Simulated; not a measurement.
**Na3ClO: normal modes**

The task, for Na3ClO: relax the cell and compute the harmonic modes.

Program: an electronic-structure code. Level of theory: DFT PBEsol, scalar-relativistic, plane waves, PAW. These are calculated values, not measurements.

**1. The starting structure**

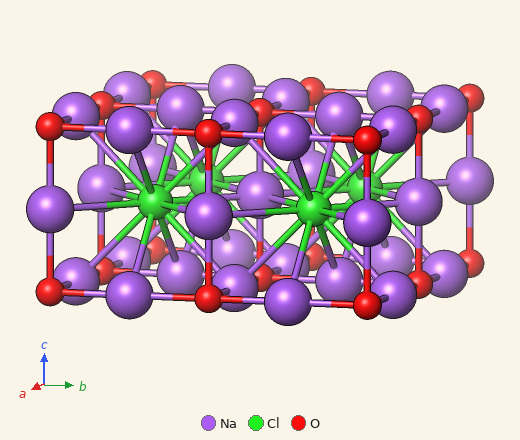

Start, viewed slightly off an axis; sodium purple, chlorine green, oxygen red. 2×2×1 cells are drawn. Atoms on the faces are drawn again on the opposite ones.

As a file:

```
CELL_PARAMETERS angstrom
4.49600 0.00000 0.00000
0.00000 4.49600 0.00000
0.00000 0.00000 4.49600
ATOMIC_POSITIONS crystal
Na 0.50000 0.00000 0.00000
Na 0.00000 0.50000 0.00000
Na 0.00000 0.00000 0.50000
Cl 0.50000 0.50000 0.50000
O 0.00000 0.00000 0.00000
```

Source of the structure: the Crystallography Open Database.

**2. A first look at the start**

input.yaml

```yaml
crystal:
  lattice:
    - [4.496, 0.0, 0.0]
    - [0.0, 4.496, 0.0]
    - [0.0, 0.0, 4.496]
  atoms:
    - { symbol: Na, position: [0.5, 0.0, 0.0] }
    - { symbol: Na, position: [0.0, 0.5, 0.0] }
    - { symbol: Na, position: [0.0, 0.0, 0.5] }
    - { symbol: Cl, position: [0.5, 0.5, 0.5] }
    - { symbol: O, position: [0.0, 0.0, 0.0] }
basis:
  ecutwfc: 420
kpoints:
  mp_grid: { grid: [4, 4, 4] }
hamiltonian:
  xc: pbesol
scf:
  occupations: { method: gaussian, width: 0.1 }
output:
  forces: true
  stress: true
  eigenvalues: true
```

On the command line:

```console
> dft run input.yaml --threads 2 --pin off --max-ram 5120MiB --backend cpu --events-out ev --progress --plain --runs-dir out
```

The log of the run, cut to the lines that bear on the results:

```text
[...]
SCF converged after 7 iterations
Free energy (F): -6053.973956 eV
[...]
E sigma→0 (E₀):  -6053.973956 eV
Fermi energy:    4.106411 eV
[...]
--- Forces (eV/Å), atoms counted from 1 ---
  atom   1  Na    -0.00000000    -0.00000000    -0.00000000
  atom   2  Na     0.00000000    -0.00000000    -0.00000000
  atom   3  Na     0.00000000     0.00000000    -0.00000000
  atom   4  Cl     0.00000000    -0.00000000     0.00000000
  atom   5  O     -0.00000000     0.00000000    -0.00000000
[...]
--- Stress (GPa, compression-positive) ---
       -0.463158       0.000000       0.000000
        0.000000      -0.463158       0.000000
        0.000000       0.000000      -0.463158
  P = ⅓ Tr σ = -0.4632 GPa (-4.632 kbar)
--- Band table (eV; the first three rows and the last of 10) ---
  k-point 0: bands = ["-46.7572", "-46.7390", "-46.7390", "-18.9397", "-18.9397", "-18.9397", "-18.8994", "-18.8994", "-18.8994", "-18.6988", "-18.6988", "-18.6988", "-11.5848", "-11.2180", "0.2346", "0.2346", "0.2346", "3.0705", "3.0705", "3.0705", "5.1370", "8.5364", "8.5364", "12.5330"]
[...]
```

Wall time 0.68 s (2 threads of Intel Xeon Platinum 8488C (Sapphire Rapids), shared host); peak memory 0.46 GiB.

From the probe: pressure -0.5 GPa, largest force 0.00 eV/Å, gap on this mesh 2.07 eV. By this gap the next run takes a mesh of 6×6×6 and a smearing of 0.02 eV.

**3. Relaxing cell and atoms**

input.yaml, as its differences from that of step 2:

```diff
@@ -14,3 +14,3 @@
 kpoints:
-  mp_grid: { grid: [4, 4, 4] }
+  mp_grid: { grid: [6, 6, 6] }
 hamiltonian:
@@ -18,3 +18,3 @@
 scf:
-  occupations: { method: gaussian, width: 0.1 }
+  occupations: { method: gaussian, width: 0.02 }
 output:
@@ -23 +23,6 @@
   eigenvalues: true
+relax:
+  adjacent_minimum: "off"
+  f_tol: 0.005
+  max_steps: 80
+  cell: { stress_tol: 0.05 }
```

On the command line:

```console
> dft run input.yaml --threads 2 --pin off --max-ram 5120MiB --backend cpu --events-out ev --progress --plain --runs-dir out
```

The log of the run:

```text
Warning: RAYON_NUM_THREADS=2 ignored (pool sized by the plan → 2); use --threads N
Engine: dft, x86_64-unknown-linux-gnu
Pseudopotentials: kind: paw
Pseudopotential: Na, paw, valence charge 9, recommended cutoff 420 eV (normal), Na.paw
Pseudopotential: Cl, paw, valence charge 7, recommended cutoff 420 eV (normal), Cl.paw
Pseudopotential: O, paw, valence charge 6, recommended cutoff 420 eV (normal), O.paw
Functional definition: PBEsol
  exchange = pbesol_x
  correlation = pbesol_c
Crystal: 5 atoms, lattice volume = 90.882 Å³
Basis set: ecut = 420 eV, 1791 PW (Γ), exchange–correlation on 64×64×64 points (8 copies of the dense FFT grid, shifted against one another)
Bands: 25, of which v1, the nominal top of the filled ones, is band 20 counted from 1 (19 counted from 0)
Symmetry: 48 space group operations
Space group: Pm-3m (ITA 221), of the structure as read, at distance tolerance 4.5e-5 Å
k-points: 20 of 216
Non-local potential: Na, projectors of the file, l = 0: 3, l = 1: 2, l = 2: 1
Non-local potential: Cl, projectors of the file, l = 0: 2, l = 1: 2, l = 2: 2
Non-local potential: O, projectors of the file, l = 0: 2, l = 1: 2, l = 2: 1
PAW form: soft (Blöchl's): semilocal exchange-correlation on the pseudo side does not see the compensation charge
PAW frozen core: Na, regenerated for the run's functional, and the local potential with it (the file was generated under x = pbe(κ = 0.804, μ = 0.2195149727645171), c = pbe(β = 0.06672455060314922))
PAW frozen core: Cl, regenerated for the run's functional, and the local potential with it (the file was generated under x = pbe(κ = 0.804, μ = 0.2195149727645171), c = pbe(β = 0.06672455060314922))
PAW frozen core: O, regenerated for the run's functional, and the local potential with it (the file was generated under x = pbe(κ = 0.804, μ = 0.2195149727645171), c = pbe(β = 0.06672455060314922))
PAW one-centre angular grid: Na, 110 points (default); XC on 64 Gauss nodes
PAW one-centre angular grid: Cl, 110 points (default); XC on 64 Gauss nodes
PAW one-centre angular grid: O, 110 points (default); XC on 64 Gauss nodes
Initial density: superposition of atomic densities (neutral atoms: chi_scale 0, normalization atom), corrected by the library's trained network
Initial wavefunctions: pseudopotential atomic-orbital guess
Functional: x = pbesol(κ = 0.804, μ = 0.12345679012345678), c = pbesol(β = 0.046)
SCF iter   1: F=—  HF=-6053.986641 eV  |F-HF|=—  |Δ(HF+E_count)|=         —  Δρ=6.57e-3  dr2=3.28e-2  ethr=1.77e-3  ⟨swp⟩=6.3  Hψ=2091  notcnv=0
preconditioner: auto → Resta (q_TF=auto, 2.380 Å⁻¹)  ε∞=2.3  [insulator: Δε(μ)=1.997 eV  Ē_g=20.277 eV  σ=0.020 eV  W_gap=1.00  n_scr=18 (ndim 8)  ℏωp=22.7 eV  f_vac=0.071  D(μ)=0.00/eV (n_scr^D=0)  ε∞_Penn≈2.3]
SCF iter   2: F=—  HF=-6053.977162 eV  |F-HF|=—  |Δ(HF+E_count)|=   9.48e-3  Δρ=2.80e-3  dr2=8.57e-3  ethr=8.21e-5  ⟨swp⟩=2.0  Hψ=883  notcnv=0  defer=20
SCF iter   3: F=—  HF=-6053.975361 eV  |F-HF|=—  |Δ(HF+E_count)|=   1.80e-3  Δρ=1.10e-3  dr2=1.00e-3  ethr=2.14e-5  ⟨swp⟩=2.0  Hψ=696  notcnv=0  defer=20
SCF iter   4: F=—  HF=-6053.975156 eV  |F-HF|=—  |Δ(HF+E_count)|=   2.04e-4  Δρ=4.00e-4  dr2=1.49e-4  ethr=2.50e-6  ⟨swp⟩=2.0  Hψ=548  notcnv=0  defer=20
SCF iter   5: F=—  HF=-6053.975134 eV  |F-HF|=—  |Δ(HF+E_count)|=   2.28e-5  Δρ=5.57e-5  dr2=4.79e-6  ethr=3.73e-7  ⟨swp⟩=2.0  Hψ=620  notcnv=0  defer=20
SCF iter   6: F=—  HF=-6053.974415 eV  |F-HF|=—  |Δ(HF+E_count)|=   7.18e-4  Δρ=2.22e-5  dr2=4.39e-7  ethr=1.20e-8  ⟨swp⟩=2.0  Hψ=880  notcnv=0  defer=20
SCF iter   7: F=-6053.974415 eV  HF=-6053.974415 eV  |F-HF|=9.68e-9  |Δ(HF+E_count)|=   7.84e-8  Δρ=5.19e-6  dr2=2.72e-8  ethr=2.50e-10  ⟨swp⟩=7.5  Hψ=1957  notcnv=0
SCF 1 converged in 7 iterations: F = -6053.974415 eV  dr2 = 2.72e-8
relax step   1: F+E_penalty+E_count = -6053.97441548 eV  Δ(F+E_penalty+E_count) = +0.000e0 eV  max|allowed force component| = 8.835e-29 eV/Å  Δτ_max = 0.0000 Å  P = -0.464 GPa  Ω = 90.882 Å³  (7 SCF iters, dr2 threshold 1.00e-7 eV, accepted)
Crystal: 5 atoms, lattice volume = 90.286 Å³
Initial density: handed on by an earlier stage of this run
Initial wavefunctions: those handed on with the density
iter 1 solved again at ethr=1.54e-6 eV; its pass at ethr=3.10e-3 eV (dr2=6.14e-4 eV) is discarded
SCF iter   1: F=—  HF=-6053.977131 eV  |F-HF|=—  |Δ(HF+E_count)|=         —  Δρ=5.86e-4  dr2=5.67e-4  ethr=1.54e-6  ⟨swp⟩=2.0  Hψ=2402  notcnv=0
preconditioner: auto → Resta (q_TF=auto, 2.382 Å⁻¹)  ε∞=2.3  [insulator: Δε(μ)=2.103 eV  Ē_g=20.359 eV  σ=0.020 eV  W_gap=1.00  n_scr=18 (ndim 8)  ℏωp=22.8 eV  f_vac=0.067  D(μ)=0.00/eV (n_scr^D=0)  ε∞_Penn≈2.3]
SCF iter   2: F=—  HF=-6053.976996 eV  |F-HF|=—  |Δ(HF+E_count)|=   1.35e-4  Δρ=4.44e-4  dr2=1.48e-4  ethr=1.42e-6  ⟨swp⟩=2.0  Hψ=640  notcnv=0
SCF iter   3: F=—  HF=-6053.976261 eV  |F-HF|=—  |Δ(HF+E_count)|=   7.35e-4  Δρ=1.17e-4  dr2=2.92e-5  ethr=3.70e-7  ⟨swp⟩=2.0  Hψ=640  notcnv=0
SCF iter   4: F=—  HF=-6053.976252 eV  |F-HF|=—  |Δ(HF+E_count)|=   9.51e-6  Δρ=4.66e-5  dr2=4.49e-6  ethr=7.30e-8  ⟨swp⟩=1.1  Hψ=503  notcnv=0
SCF iter   5: F=-6053.976250 eV  HF=-6053.976250 eV  |F-HF|=7.66e-8  |Δ(HF+E_count)|=   1.23e-6  Δρ=9.98e-6  dr2=1.21e-7  ethr=1.25e-9  ⟨swp⟩=3.0  Hψ=1859  notcnv=0
SCF 2 converged in 5 iterations: F = -6053.976250 eV  dr2 = 1.21e-7
relax step   2: F+E_penalty+E_count = -6053.97625036 eV  Δ(F+E_penalty+E_count) = -1.835e-3 eV  max|allowed force component| = 6.145e-29 eV/Å  Δτ_max = 0.0000 Å  P = -0.234 GPa  Ω = 90.286 Å³  energy of the carried Pulay correction = +5.339e-4 eV  (5 SCF iters, dr2 threshold 5.00e-7 eV, accepted)
Crystal: 5 atoms, lattice volume = 89.687 Å³
Basis set: ecut = 420 eV, 1743 PW (Γ), exchange–correlation on 64×64×64 points (8 copies of the dense FFT grid, shifted against one another)
iter 1 solved again at ethr=1.60e-6 eV; its pass at ethr=3.10e-3 eV (dr2=6.40e-4 eV) is discarded
SCF iter   1: F=—  HF=-6053.978123 eV  |F-HF|=—  |Δ(HF+E_count)|=         —  Δρ=5.99e-4  dr2=5.91e-4  ethr=1.60e-6  ⟨swp⟩=2.0  Hψ=2398  notcnv=0
preconditioner: auto → Resta (q_TF=auto, 2.385 Å⁻¹)  ε∞=2.3  [insulator: Δε(μ)=2.121 eV  Ē_g=20.377 eV  σ=0.020 eV  W_gap=1.00  n_scr=18 (ndim 8)  ℏωp=22.9 eV  f_vac=0.066  D(μ)=0.00/eV (n_scr^D=0)  ε∞_Penn≈2.3]
SCF iter   2: F=—  HF=-6053.977979 eV  |F-HF|=—  |Δ(HF+E_count)|=   1.43e-4  Δρ=4.52e-4  dr2=1.53e-4  ethr=1.48e-6  ⟨swp⟩=2.0  Hψ=643  notcnv=0
SCF iter   3: F=—  HF=-6053.977948 eV  |F-HF|=—  |Δ(HF+E_count)|=   3.14e-5  Δρ=1.24e-4  dr2=3.21e-5  ethr=3.83e-7  ⟨swp⟩=2.0  Hψ=640  notcnv=0
SCF iter   4: F=—  HF=-6053.977223 eV  |F-HF|=—  |Δ(HF+E_count)|=   7.25e-4  Δρ=5.65e-5  dr2=5.44e-6  ethr=8.01e-8  ⟨swp⟩=2.0  Hψ=733  notcnv=0
SCF iter   5: F=—  HF=-6053.977221 eV  |F-HF|=—  |Δ(HF+E_count)|=   1.43e-6  Δρ=1.14e-5  dr2=1.59e-7  ethr=1.36e-8  ⟨swp⟩=2.0  Hψ=610  notcnv=0
SCF iter   6: F=-6053.977222 eV  HF=-6053.977222 eV  |F-HF|=7.13e-10  |Δ(HF+E_count)|=   1.10e-7  Δρ=2.94e-6  dr2=7.69e-9  ethr=3.42e-10  ⟨swp⟩=5.0  Hψ=1842  notcnv=0
SCF 3 converged in 6 iterations: F = -6053.977222 eV  dr2 = 7.69e-9
relax step   3: F+E_penalty+E_count = -6053.97722160 eV  Δ(F+E_penalty+E_count) = -9.712e-4 eV  max|allowed force component| = 4.621e-30 eV/Å  Δτ_max = 0.0000 Å  P = +0.005 GPa  Ω = 89.687 Å³  energy of the carried Pulay correction = +1.074e-3 eV  (6 SCF iters, dr2 threshold 1.37e-7 eV, accepted)
Basis set: ecut = 420 eV, 1743 PW (Γ), exchange–correlation on 60×60×60 points (8 copies of the dense FFT grid, shifted against one another)
Initial wavefunctions: pseudopotential atomic-orbital guess (no wavefunctions were taken with the density)
iter 1 solved again at ethr=2.73e-7 eV; its pass at ethr=3.10e-3 eV (dr2=1.09e-4 eV) is discarded
SCF iter   1: F=—  HF=-6053.975347 eV  |F-HF|=—  |Δ(HF+E_count)|=         —  Δρ=5.85e-5  dr2=7.71e-7  ethr=2.73e-7  ⟨swp⟩=3.0  Hψ=3287  notcnv=0
preconditioner: auto → Resta (q_TF=auto, 2.385 Å⁻¹)  ε∞=2.3  [insulator: Δε(μ)=2.102 eV  Ē_g=20.367 eV  σ=0.020 eV  W_gap=1.00  n_scr=18 (ndim 8)  ℏωp=22.9 eV  f_vac=0.068  D(μ)=0.00/eV (n_scr^D=0)  ε∞_Penn≈2.3]
SCF iter   2: F=—  HF=-6053.976287 eV  |F-HF|=—  |Δ(HF+E_count)|=   9.40e-4  Δρ=3.55e-5  dr2=9.00e-7  ethr=1.93e-9  ⟨swp⟩=2.2  Hψ=908  notcnv=0
SCF iter   3: F=—  HF=-6053.976287 eV  |F-HF|=—  |Δ(HF+E_count)|=   9.19e-8  Δρ=1.83e-5  dr2=5.15e-8  ethr=1.93e-9  ⟨swp⟩=2.0  Hψ=640  notcnv=0
SCF iter   4: F=—  HF=-6053.976287 eV  |F-HF|=—  |Δ(HF+E_count)|=   1.07e-7  Δρ=4.79e-6  dr2=1.81e-8  ethr=1.29e-10  ⟨swp⟩=2.0  Hψ=640  notcnv=0
SCF iter   5: F=—  HF=-6053.976287 eV  |F-HF|=—  |Δ(HF+E_count)|=   2.07e-9  Δρ=1.48e-6  dr2=1.52e-9  ethr=4.53e-11  ⟨swp⟩=2.0  Hψ=576  notcnv=0
SCF iter   6: F=—  HF=-6053.976287 eV  |F-HF|=—  |Δ(HF+E_count)|=  3.56e-10  Δρ=5.21e-7  dr2=1.61e-10  ethr=3.80e-12  ⟨swp⟩=2.0  Hψ=628  notcnv=0
SCF iter   7: F=-6053.976287 eV  HF=-6053.976287 eV  |F-HF|=0.00e0  |Δ(HF+E_count)|=  1.00e-10  Δρ=5.18e-8  dr2=1.64e-12  ethr=1.00e-12  ⟨swp⟩=4.0  Hψ=1508  notcnv=0
SCF 4 converged in 7 iterations: F = -6053.976287 eV  dr2 = 1.64e-12
relax step   4: F+E_penalty+E_count = -6053.97628723 eV  Δ(F+E_penalty+E_count) = +9.344e-4 eV  max|allowed force component| = 4.536e-30 eV/Å  Δτ_max = 0.0000 Å  P = -0.014 GPa  Ω = 89.687 Å³  stress off target by 1.45e-2 GPa  SCF on the basis re-selected at this cell (its energy is not comparable with the rows above)  (7 SCF iters)
basis re-selected at this cell: Δ(F+E_penalty+E_count) = +9.344e-4 eV, ΔP = -0.019 GPa vs the last step (what re-selecting the basis moved, of the pressure what is left beyond the Pulay correction that the steps carried, after the strain that the cell walked since its last selection, with what the two solves' SCF thresholds leave and, on support functions, any second-order correction that the steps lacked; it is no measure of the basis error at this ecutwfc). The dense FFT grid was sized anew with the basis: this SCF ran on 30×30×30 points, the steps before it on 32×32×32, so part of this shift can come from that change (see relax.cell in the input reference). This SCF's stress stands 1.45e-2 GPa from its target on what of the cell is left free (relax.cell.stress_tol is 5.00e-2 GPa) and its largest allowed force component is 4.54e-30 eV/Å (relax.f_tol is 5.00e-3 eV/Å): within both
SCF converged after 7 iterations
Free energy (F): -6053.976287 eV
Harris-Foulkes:  -6053.976287 eV  (|F-HF|=0.00e0)
Internal energy: -6053.976287 eV  (E = F + TS)
E sigma→0 (E₀):  -6053.976287 eV
Fermi energy:    4.221861 eV
--- Per-component energies (eV) ---
  E_band       = -644.199374
  E_kinetic    = 699.289400
  E_local      = -4475.304014  (includes V_loc(G=0)·N_el)
  E_nonlocal   = 425.581186
  E_hartree    = 1610.633529
  E_xc         = -295.851181
  E_vxc        = -366.262055  (∫ρ·V_xc dr)
  E_paw        = -1553.829097  (= ΣΔE_a)
  E_vpaw       = -148.773316  (= ΣTr[D̂ρ^β])
  E_aug_tail   = 0.002344  (compensation charges beyond the density's cutoff)
  E_ewald      = -2464.776255
  E_core_change = 0.277801  (= ΣΔE_core)
  E_smearing   = -0.000000  (= −TS)
  E_closure    = -0.000000  (closes the sum)
  Σ components = -6053.976287   (vs F -6053.976287, Δ=0.00e0)
--- Forces (eV/Å), atoms counted from 1 ---
  atom   1  Na     0.00000000     0.00000000     0.00000000
  atom   2  Na     0.00000000     0.00000000    -0.00000000
  atom   3  Na     0.00000000     0.00000000     0.00000000
  atom   4  Cl     0.00000000    -0.00000000     0.00000000
  atom   5  O      0.00000000     0.00000000    -0.00000000
  max |Σ_I F_I| component: 1.00e-29 eV/Å
--- Stress (GPa, compression-positive) ---
       -0.014454      -0.000000      -0.000000
       -0.000000      -0.014454       0.000000
       -0.000000       0.000000      -0.014454
  P = ⅓ Tr σ = -0.0145 GPa (-0.145 kbar)
--- Band table (eV; the first three rows and the last of 20) ---
  k-point 0: bands = ["-46.6334", "-46.6140", "-46.6140", "-18.8184", "-18.8184", "-18.8184", "-18.7755", "-18.7755", "-18.7755", "-18.5739", "-18.5739", "-18.5739", "-11.5161", "-11.1325", "0.3109", "0.3109", "0.3109", "3.1705", "3.1705", "3.1705", "5.2730", "8.6415", "8.6415", "12.6520", "12.6520"]
  k-point 1: bands = ["-46.6322", "-46.6151", "-46.6140", "-18.8160", "-18.8146", "-18.8146", "-18.7771", "-18.7771", "-18.7762", "-18.5862", "-18.5760", "-18.5760", "-11.4834", "-11.1245", "0.1342", "0.3313", "0.3313", "2.9189", "3.1402", "3.1402", "5.7888", "8.7788", "8.9077", "12.2153", "12.2153"]
  k-point 2: bands = ["-46.6292", "-46.6180", "-46.6140", "-18.8101", "-18.8051", "-18.8051", "-18.7819", "-18.7819", "-18.7776", "-18.6118", "-18.5802", "-18.5802", "-11.4152", "-11.1108", "-0.1811", "0.3737", "0.3737", "2.5484", "3.0784", "3.0784", "6.8431", "9.0872", "9.0997", "11.7026", "11.7026"]
  k-point 19: bands = ["-46.6203", "-46.6203", "-46.6203", "-18.8445", "-18.8445", "-18.8445", "-18.8163", "-18.7355", "-18.7355", "-18.7355", "-18.5246", "-18.5246", "-11.3219", "-10.8774", "-0.0729", "-0.0729", "-0.0729", "2.5031", "2.5031", "2.5031", "9.7170", "9.7170", "9.7170", "10.6729", "10.6729"]
--- Relaxed structure (3 steps of the walk, 3 accepted, 1 SCFs on fresh bases) ---
  F+E_penalty+E_count = -6053.97628723 eV   max|allowed force component| = 4.536e-30 eV/Å   (the final SCF, on the basis selected at the relaxed cell)
  cell:  # Å, volume = 89.6870 Å³
    - [4.476204189378936, -3.480717139074848e-34, 2.0864241064195054e-34]
    - [-3.480717139074848e-34, 4.476204189378936, 0.0]
    - [2.0864241064195054e-34, 0.0, 4.476204189378936]
  atoms:
    - { symbol: Na, position: [0.5, 4.7834114128700397e-35, -7.317905519766945e-36] }
    - { symbol: Na, position: [-1.279741038447799e-34, 0.5, -1.7848550053786756e-37] }
    - { symbol: Na, position: [4.694168662630649e-35, 2.284614406201874e-35, 0.5] }
    - { symbol: Cl, position: [0.5, 0.5, 0.5] }
    - { symbol: O, position: [6.122052666356988e-35, -5.568747615004328e-35, 3.3912245092325086e-36] }
```

Wall time 4.1 s (2 threads of Intel Xeon Platinum 8488C (Sapphire Rapids), shared host); peak memory 0.51 GiB.

Step by step:

```csv
step,E - E(step 1) (eV/cell),largest force component (eV/Å),pressure (GPa),volume (Å³)
1,0.0000,0.0000,-0.46,90.88
2,-0.0018,0.0000,-0.23,90.29
3,-0.0028,0.0000,0.00,89.69
4,-0.0019,0.0000,-0.01,89.69
```

Step 1 is the start. Step 4 repeats the geometry before it on a plane-wave basis chosen anew for that cell, so its energy need not be comparable with the rows above.

|  | before | after | change |
| --- | --- | --- | --- |
| a (Å) | 4.496 | 4.476 | -0.4 % |
| b (Å) | 4.496 | 4.476 | -0.4 % |
| c (Å) | 4.496 | 4.476 | -0.4 % |
| volume (Å³/atom) | 18.18 | 17.94 | -1.3 % |
| shortest distance (Å) | 2.248 | 2.238 | -0.4 % |
| space group (0.01 Å) | Pm-3m | Pm-3m | same |

Forces and stress were held to the start's 48 operations: a distortion of lower symmetry was not tested.

(Continued in part 2 of 3.)
